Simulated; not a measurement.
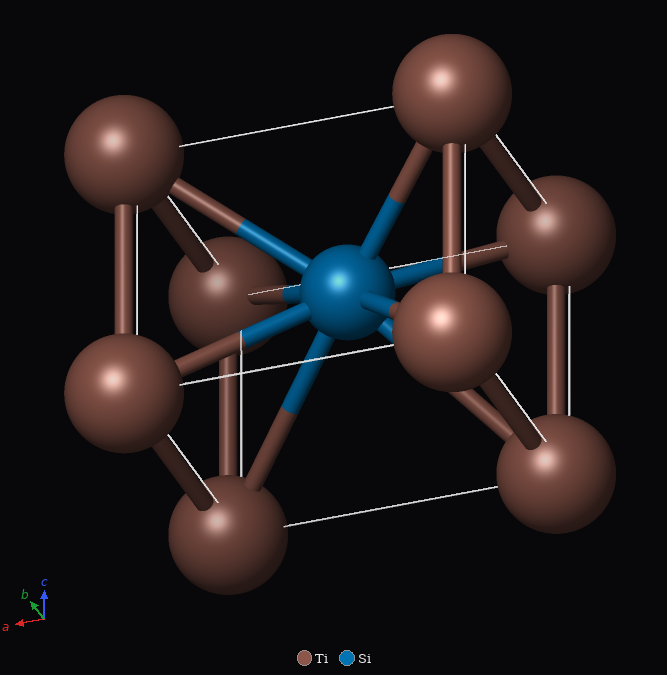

Ball-and-stick drawing of the structure, looking from a general direction. Lines trace the edges of the simulation cell.

Input deck:
```yaml
crystal:
  lattice:
    - [3.798949, 0.0, 0.0]
    - [0.0, 1.806697, 2.139481]
    - [0.0, -1.806697, 2.139481]
  atoms:
    - { symbol: Ti, position: [0.0388057744, 0.0051122362, 0.0051122362] }
    - { symbol: Si, position: [0.5, 0.556664, 0.556664] }
basis:
  ecutwfc: 500
kpoints:
  mp_grid: { grid: [12, 18, 18] }
hamiltonian:
  xc: r2scan
scf:
  occupations: { method: gaussian, width: 0.15 }
output:
  forces: true
  stress: true
  eigenvalues: true
```
Run as:
```sh
dft run input.yaml --threads 1 --pin off --max-ram 2560MiB --backend cpu --events-out ev --progress --plain --runs-dir out
```

Electronic-structure method: unnamed code, DFT r2SCAN, scalar-relativistic, plane waves, PAW. Parameters: a cutoff energy of 500 eV, the zone sampled with 12×18×18 points, Gaussian smearing of 0.15 eV, no spin polarisation.

### Classify it as metallic or gapped, with the value.

No gap: in this calculation bands cross the Fermi level.

### What pressure does the calculation give for this cell?

The computed pressure is 0.6 GPa (compressed: it would expand). The stress isn't hydrostatic: its largest component is 2.5 GPa in size.

The structure was taken from a structure listed in the Materials Project. The cell was then strained or its atoms displaced on purpose. It went into a calculation with the program.

At this level of theory the cell isn't at rest (force components up to 1.3 eV/Å), so its distances can differ from those at equilibrium, the more so the softer the solid.

Timing: the r2SCAN single point behind this (2 atoms in its input) took 2.7 min on one thread of Intel Xeon at 2.5 GHz (Skylake/Cascade Lake), with a peak memory of 0.93 GiB. The host was shared, so the time is rough. The program was a development build.
